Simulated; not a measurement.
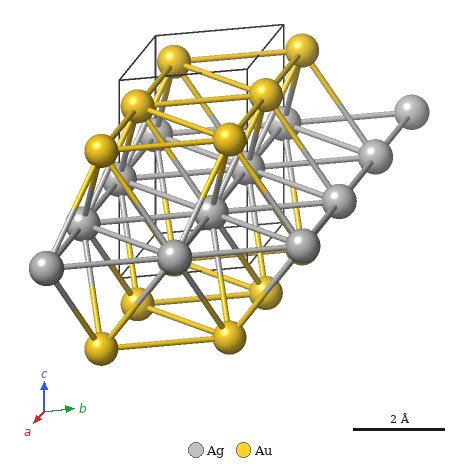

This is a symmetric starting cell of AgAu. Style: ball-and-stick. Shown: the cell of the calculation, repeated 3 × 2 × 1 with one cell outlined, from a free direction.

Theory: DFT PBEsol, scalar-relativistic, plane waves, PAW. Set-up: plane-wave cutoff 420 eV; k-point mesh 18 × 18 × 10; occupations gaussian; smearing width 0.1 eV; no spin polarisation.

The variant: The cell is strained by −4.9 % along c and +1.1 % across it (volume −2.7 %), the atoms keeping their fractional coordinates. No relaxation follows. The starting cell wasn't computed here and needn't be at equilibrium, so the pressure needn't be due to the change alone.

> What is the effect?

The pressure is −0.7 GPa (not all of it need come from the change, since the unchanged cell can be under pressure at this level too). The principal stresses (compression positive) are 5.4 GPa along c and −3.8 GPa across it. All forces vanish by symmetry. Near-neighbour distances before and after: Ag–Au 2.896 → 2.816 Å, Ag–Ag 2.935 → 2.969 Å, Au–Au 2.935 → 2.969 Å. The space group stays P-6m2 (No. 187).

Drawn alike, the variant:

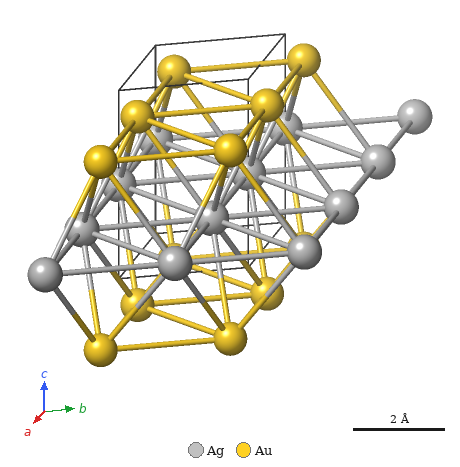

Timing: the PBEsol single point behind this (2 atoms in its input) took 12 s (wall time) on one thread (processor not recorded). The command was `dft run input.yaml --threads 1 --pin off --max-ram 1331MiB --backend cpu --events-out ev --progress --plain --runs-dir out`. The program was a development build.
